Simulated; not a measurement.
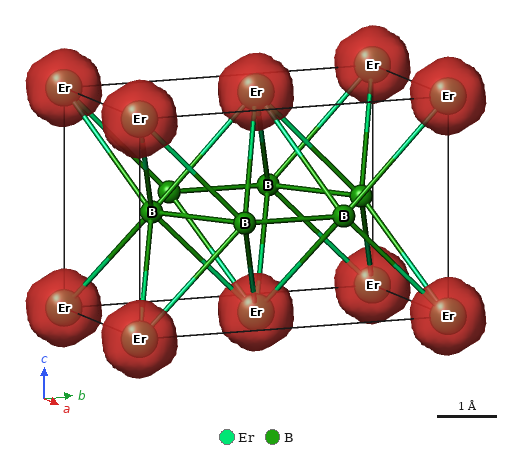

Figure 1: ErB2. Isosurfaces of the magnetisation density (up minus down) at +0.6 (red) and −0.6 e/Å³ (blue), seen slightly off an axis. Sticks mark near contacts.

Space group P1; changed on purpose from its base cell (atoms moved at random by about 0.05 A); computed pressure about −5 GPa in this cell; the SCF solution may not be the lowest one; no Hubbard U on the f states and no spin–orbit coupling; the program warned that an open shell was started evenly filled; spin-polarised.

All numbers below come from Kohn-Sham DFT of a periodic cell, PBEsol, built-in PAW.

In a PAW calculation such maps are meaningful between the atoms, not at the nuclei.

Describe the spin distribution.

The largest spin moments sit on Er: +2.7 μB (×2) in one cell of 6 atoms: parallel main moments, as the calculation's own cell holds one site of this kind. The cell of the calculation (3 atoms) carries 2.7 μB of net spin moment. Only one sign reaches the isovalue.

Time and hardware: the PBEsol single point behind this (3 atoms in its input) needed 2.6 min (wall time) on 2 threads of Arm Neoverse N1, with a peak memory of 0.59 GiB. The host was shared with other jobs. The program was a development build.
